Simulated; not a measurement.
# LuSb2 (C222) in the unnamed code: notebook

Runs on LuSb2. Level: PBE. Tasks: single point.

Program: the unnamed code. These are calculated values, not measurements. Logs are shortened: lines on timing, memory, paths and dates and some standing lists are left out, and cuts for length are marked.

## 1. The crystal as given

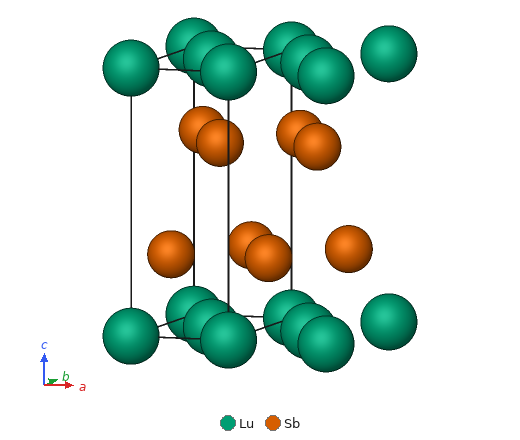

The structure, seen slightly off an axis (lutetium teal, antimony orange).

The cell comes from a database or a generator and needn't be the stable form of this composition.

## 2. Single point, PBE

File input.yaml:

```yaml
crystal:
  lattice:
    - [1.642893, -3.155047, 0.0]
    - [1.642893, 3.155047, 0.0]
    - [0.0, 0.0, 8.628783]
  atoms:
    - { symbol: Lu, position: [0.0, 0.0, 0.0] }
    - { symbol: Sb, position: [0.0, 0.5, 0.288573] }
    - { symbol: Sb, position: [0.5, 0.0, 0.711427] }
hamiltonian:
  xc: pbe
  pseudopotentials: { kind: paw, source: jth }
kpoints:
  mp_grid: { grid: [9, 9, 3] }
scf:
  occupations: { method: fermi_dirac, width: 0.05 }
output:
  forces: true
  stress: true
  eigenvalues: true
```

Potentials or basis: JTH PAW.

The run is started by

```bash
$ dft run input.yaml --threads 2 --pin off --max-ram 5632MiB --backend cpu --events-out ev --progress --plain --runs-dir out
```

The program printed:

```text
Warning: the checks of this Lu dataset prove no rule for summing its radial tables, as where they were carried onto another mesh than they were made on, and Gregory's rule is taken, under which a leading mesh point left out moves its sums only by what lay on the interval it spanned. That does not make them correct, and they differ from Quantum ESPRESSO's on this file; a re-export a fraction of a mesh step off can move them. hamiltonian.pseudopotentials.radial_quadrature: simpson_from_first_knot sums it by `pw.x`'s rule; on a PAW file no value gives `pw.x`'s numbers. What more to know: hamiltonian.pseudopotentials.radial_quadrature, in the input reference
Warning: the checks of this Sb dataset prove no rule for summing its radial tables, as where they were carried onto another mesh than they were made on, and Gregory's rule is taken, under which a leading mesh point left out moves its sums only by what lay on the interval it spanned. That does not make them correct, and they differ from Quantum ESPRESSO's on this file; a re-export a fraction of a mesh step off can move them. hamiltonian.pseudopotentials.radial_quadrature: simpson_from_first_knot sums it by `pw.x`'s rule; on a PAW file no value gives `pw.x`'s numbers. What more to know: hamiltonian.pseudopotentials.radial_quadrature, in the input reference
Warning: RAYON_NUM_THREADS=2 ignored (pool sized by the plan → 2); use --threads N
Engine: dft, aarch64-unknown-linux-gnu
Pseudopotentials: kind: paw
Pseudopotential: Lu, paw, valence charge 25, recommended cutoff 1290 eV (normal), Lu.paw
Pseudopotential: Sb, paw, valence charge 15, recommended cutoff 1950 eV (normal), Sb.paw
Functional definition: PBE
  parameter kappa = 0.804
  parameter beta = 0.06672455060314922
  exchange = pbe_x(kappa = kappa, mu = beta*pi^2/3)
  correlation = pbe_c(beta = beta)
Crystal: 3 atoms, lattice volume = 89.453 Å³
Basis set: ecut = 1950 eV, 17499 PW (Γ), exchange–correlation on 108×108×250 points (8 copies of the dense FFT grid, shifted against one another)
Bands: 33, of which v1, the nominal top of the filled ones, is band 28 counted from 1 (27 counted from 0)
Symmetry: 4 space group operations
Space group: C222 (ITA 21), of the structure as read, at distance tolerance 4.5e-5 Å
k-points: 50 of 243 (time reversal used)
Non-local potential: Lu, projectors of the file, l = 0: 2, l = 1: 2, l = 2: 2, l = 3: 2
Non-local potential: Sb, projectors of the file, l = 0: 2, l = 1: 2, l = 2: 2
PAW form: soft (Blöchl's): semilocal exchange-correlation on the pseudo side does not see the compensation charge
PAW one-centre angular grid: Lu, 590 points (default); XC on 64 Gauss nodes
PAW one-centre angular grid: Sb, 590 points (default); XC on 64 Gauss nodes
Initial density: superposition of atomic densities (chi_scale 0.1, normalization cell, long waves kept (reshape's long-wave potential 0.58 eV rms))
Initial wavefunctions: pseudopotential atomic-orbital guess
Functional: x = pbe(κ = 0.804, μ = 0.2195149727645171), c = pbe(β = 0.06672455060314922)
SCF iter   1: F=—  HF=-27658.052058 eV  |F-HF|=—  |Δ(HF+E_count)|=         —  Δρ=1.17e-1  dr2=1.29e2  ethr=3.10e-3  ⟨swp⟩=8.5  Hψ=8684  notcnv=0
preconditioner: auto → LDOS  [metal: Δε(μ)=0.006 eV  Ē_g=16.306 eV  σ=0.050 eV  W_gap=0.03  n_scr=28 (ndim 8)  ℏωp=26.9 eV  f_vac=0.016  D(μ)=2.87/eV (n_scr^D=24)  β→1.0]
SCF iter   2: F=—  HF=-27645.091880 eV  |F-HF|=—  |Δ(HF+E_count)|=    1.30e1  Δρ=3.71e-2  dr2=1.32e0  ethr=3.10e-3  ⟨swp⟩=6.0  Hψ=4629  notcnv=0  defer=2
SCF iter   3: F=—  HF=-27645.241079 eV  |F-HF|=—  |Δ(HF+E_count)|=   1.49e-1  Δρ=1.56e-2  dr2=1.39e-1  ethr=2.39e-3  ⟨swp⟩=4.1  Hψ=4092  notcnv=0  defer=28
SCF iter   4: F=—  HF=-27645.349050 eV  |F-HF|=—  |Δ(HF+E_count)|=   1.08e-1  Δρ=1.54e-2  dr2=2.12e-1  ethr=2.52e-4  ⟨swp⟩=6.0  Hψ=5921  notcnv=0  defer=29
SCF iter   5: F=—  HF=-27645.152086 eV  |F-HF|=—  |Δ(HF+E_count)|=   1.97e-1  Δρ=2.61e-3  dr2=5.01e-3  ethr=2.52e-4  ⟨swp⟩=4.0  Hψ=4050  notcnv=0  defer=28
SCF iter   6: F=—  HF=-27645.154551 eV  |F-HF|=—  |Δ(HF+E_count)|=   2.47e-3  Δρ=4.13e-4  dr2=2.41e-4  ethr=9.11e-6  ⟨swp⟩=2.8  Hψ=3147  notcnv=0  defer=28
SCF iter   7: F=—  HF=-27645.154612 eV  |F-HF|=—  |Δ(HF+E_count)|=   6.10e-5  Δρ=1.02e-4  dr2=6.88e-6  ethr=4.39e-7  ⟨swp⟩=2.3  Hψ=3034  notcnv=0  defer=28
SCF iter   8: F=—  HF=-27645.154607 eV  |F-HF|=—  |Δ(HF+E_count)|=   4.99e-6  Δρ=2.87e-5  dr2=1.46e-6  ethr=1.25e-8  ⟨swp⟩=2.9  Hψ=3113  notcnv=0  defer=28
SCF iter   9: F=-27645.154607 eV  HF=-27645.154607 eV  |F-HF|=1.37e-8  |Δ(HF+E_count)|=   3.77e-7  Δρ=5.92e-6  dr2=2.34e-8  ethr=1.82e-10  ⟨swp⟩=10.5  Hψ=10766  notcnv=0
SCF 1 converged in 9 iterations: F = -27645.154607 eV  dr2 = 2.34e-8
SCF converged after 9 iterations
Free energy (F): -27645.154607 eV
Harris-Foulkes:  -27645.154607 eV  (|F-HF|=1.37e-8)
Internal energy: -27645.137700 eV  (E = F + TS)
E sigma→0 (E₀):  -27645.146153 eV
Entropy (-TS):   -0.016907 eV (-5.636 meV/atom)
Fermi energy:    11.832557 eV
--- Per-component energies (eV) ---
  E_band       = -317.583594
  E_kinetic    = 611.732330
  E_local      = -9873.368033  (includes V_loc(G=0)·N_el)
  E_nonlocal   = -451.859119
  E_hartree    = 4033.296283
  E_xc         = -279.924069
  E_vxc        = -343.190902  (∫ρ·V_xc dr)
  E_paw        = -15473.633269  (= ΣΔE_a)
  E_vpaw       = 1672.511872  (= ΣTr[D̂ρ^β])
  E_aug_tail   = 0.000075  (compensation charges beyond the density's cutoff)
  E_ewald      = -6211.381898
  E_smearing   = -0.016907  (= −TS)
  E_closure    = -0.000000  (closes the sum)
  Σ components = -27645.154607   (vs F -27645.154607, Δ=0.00e0)
--- Forces (eV/Å), atoms counted from 1 ---
  atom   1  Lu    -0.00000000     0.00000000     0.00000000
  atom   2  Sb    -0.00000000    -0.00000000    -0.00818656
  atom   3  Sb    -0.00000000     0.00000000     0.00818656
  max |Σ_I F_I| component: 4.06e-16 eV/Å
--- Stress (GPa, compression-positive) ---
        0.487074      -0.000000      -0.000000
       -0.000000      -1.492961       0.000000
       -0.000000       0.000000      -0.155322
  P = ⅓ Tr σ = -0.3871 GPa (-3.871 kbar)
--- Band table (eV; the first three rows and the last of 50) ---
  k-point 0: bands = ["-44.3527", "-16.9479", "-16.9462", "-16.9118", "-16.9105", "-16.8047", "-16.8030", "-16.7955", "-16.7903", "-16.7877", "-16.7855", "-15.0762", "-14.8580", "-14.7867", "0.8175", "1.5501", "6.7197", "6.9323", "6.9598", "6.9803", "7.0058", "7.0064", "7.0085", "7.0416", "10.6731", "10.9469", "13.5212", "14.1222", "14.9078", "15.0002", "16.6678", "16.6749", "16.7472"]
  k-point 1: bands = ["-44.3527", "-16.9477", "-16.9463", "-16.9121", "-16.9102", "-16.8048", "-16.8030", "-16.7942", "-16.7916", "-16.7893", "-16.7839", "-15.0762", "-14.8580", "-14.7867", "0.9722", "1.3336", "6.9323", "6.9587", "6.9743", "6.9877", "7.0064", "7.0085", "7.0416", "7.2948", "9.1000", "12.0648", "13.5336", "14.0576", "14.9763", "15.0176", "16.4408", "16.9237", "17.0867"]
  k-point 2: bands = ["-44.3497", "-16.9391", "-16.9372", "-16.9133", "-16.9110", "-16.8065", "-16.8047", "-16.7985", "-16.7931", "-16.7843", "-16.7822", "-15.0665", "-14.8742", "-14.8368", "1.0314", "1.7396", "6.9311", "6.9397", "6.9648", "6.9830", "6.9992", "7.0054", "7.0299", "7.0660", "10.7473", "11.2106", "13.4219", "13.7721", "14.3369", "14.5021", "15.5086", "15.9867", "16.5913"]
  k-point 49: bands = ["-44.3401", "-16.9491", "-16.9486", "-16.8792", "-16.8787", "-16.8298", "-16.8163", "-16.8025", "-16.7961", "-16.7630", "-16.7587", "-15.1539", "-15.0112", "-14.8384", "2.9901", "3.3737", "6.9516", "6.9733", "6.9803", "6.9890", "6.9950", "7.0117", "7.0131", "7.4303", "8.0189", "9.5770", "10.6833", "11.3206", "14.2864", "14.9408", "15.3523", "15.6271", "16.6055"]
```

It took 80 s on 2 threads of Arm Neoverse V1, shared host; peak memory 1.5 GiB.

Results:

```yaml
Free_energy: -27645.1546 eV
Pressure: -0.4 GPa
Largest_force: 0.008 eV/Å
Band_gap_on_the_k_mesh: none (metal or under the smearing width)
```

Forces in eV/Å, atoms in the order of the input:
```
Lu   0.000  0.000  0.000
Sb   0.000  0.000 -0.008
Sb   0.000  0.000  0.008
```

Stress tensor (GPa, compression positive):
```
 0.49  0.00  0.00
 0.00 -1.49  0.00
 0.00  0.00 -0.16
```

## 3. Single point, PBE

input.yaml: that of step 2 with these lines changed.

```diff
@@ -11,3 +11,3 @@
   xc: pbe
-  pseudopotentials: { kind: paw, source: jth }
+  pseudopotentials: { kind: nc, accuracy: standard }
 kpoints:
```

Potentials or basis: PseudoDojo standard (PBE files).

The run is started by

```bash
$ dft run input.yaml --threads 2 --pin off --max-ram 5632MiB --backend cpu --events-out ev --progress --plain --runs-dir out
```

The program printed:

```text
Warning: RAYON_NUM_THREADS=2 ignored (pool sized by the plan → 2); use --threads N
[... 1 set-up line as earlier in the session ...]
Pseudopotentials: kind: nc
Pseudopotential: Lu, nc, valence charge 25, recommended cutoff 1360.569312 eV (normal), Lu.nc.paw (PseudoDojo's, or run here from an input of PseudoDojo's; its table is named by hamiltonian.pseudopotentials.accuracy)
Pseudopotential: Sb, nc, valence charge 15, recommended cutoff 1088.45545 eV (normal), Sb.nc.paw (PseudoDojo's, or run here from an input of PseudoDojo's; its table is named by hamiltonian.pseudopotentials.accuracy)
[... 1 set-up line as earlier in the session ...]
[... 53 lines left out ...]
  P = ⅓ Tr σ = -0.4260 GPa (-4.260 kbar)
--- Band table (eV; the first three rows and the last of 50) ---
  k-point 0: bands = ["-44.8484", "-17.3955", "-17.3938", "-17.3585", "-17.3572", "-17.2643", "-17.2614", "-17.2561", "-17.2529", "-17.2518", "-17.2509", "-15.5509", "-15.3390", "-15.2769", "0.3786", "1.1219", "6.2797", "6.5202", "6.5565", "6.5901", "6.6068", "6.6085", "6.6185", "6.6306", "10.2696", "10.4972", "13.0616", "13.6765", "14.4457", "14.5410", "16.1994", "16.2243", "16.2993"]
  k-point 1: bands = ["-44.8484", "-17.3953", "-17.3940", "-17.3588", "-17.3569", "-17.2636", "-17.2622", "-17.2551", "-17.2546", "-17.2527", "-17.2492", "-15.5509", "-15.3390", "-15.2769", "0.5350", "0.9021", "6.5202", "6.5560", "6.5811", "6.5936", "6.6068", "6.6185", "6.6306", "6.8551", "8.6830", "11.6206", "13.0745", "13.6122", "14.5161", "14.5547", "15.9962", "16.4450", "16.6228"]
  k-point 2: bands = ["-44.8454", "-17.3866", "-17.3848", "-17.3599", "-17.3579", "-17.2652", "-17.2629", "-17.2594", "-17.2555", "-17.2494", "-17.2475", "-15.5412", "-15.3562", "-15.3257", "0.5928", "1.3110", "6.5132", "6.5278", "6.5617", "6.5926", "6.5989", "6.6157", "6.6201", "6.6492", "10.3389", "10.7623", "12.9551", "13.3261", "13.8646", "14.0389", "15.0504", "15.5366", "16.1281"]
  k-point 49: bands = ["-44.8358", "-17.3970", "-17.3965", "-17.3259", "-17.3255", "-17.2928", "-17.2768", "-17.2596", "-17.2554", "-17.2280", "-17.2237", "-15.6340", "-15.4861", "-15.3287", "2.5509", "2.9348", "6.5472", "6.5718", "6.5732", "6.5909", "6.6008", "6.6091", "6.6185", "6.9925", "7.5907", "9.1502", "10.2604", "10.9024", "13.8511", "14.4674", "14.9047", "15.1975", "16.1545"]
```

It took 35 s on 2 threads of Arm Neoverse V1, shared host; peak memory 0.85 GiB.

Results:

| Property | Result |
| --- | --- |
| Free energy | -11656.6427 eV |
| Pressure | -0.4 GPa |
| Largest force | 0.006 eV/Å |
| Band gap on the k mesh | none (metal or under the smearing width) |

Forces on the atoms (eV/Å):
```
Lu   0.000  0.000  0.000
Sb   0.000  0.000 -0.006
Sb   0.000  0.000  0.006
```

Levels at points of the mesh, in eV from the Fermi level:
| k point | band 26 | band 27 | band 28 | band 29 | band 30 | band 31 |
| --- | --- | --- | --- | --- | --- | --- |
| (0.00, 0.00, 0.00) | -0.89 | 1.67 | 2.29 | 3.06 | 3.15 | 4.81 |

The run has no spin-orbit coupling, so splittings on Lu, Sb are missing.

(Continued in part 2 of 2.)
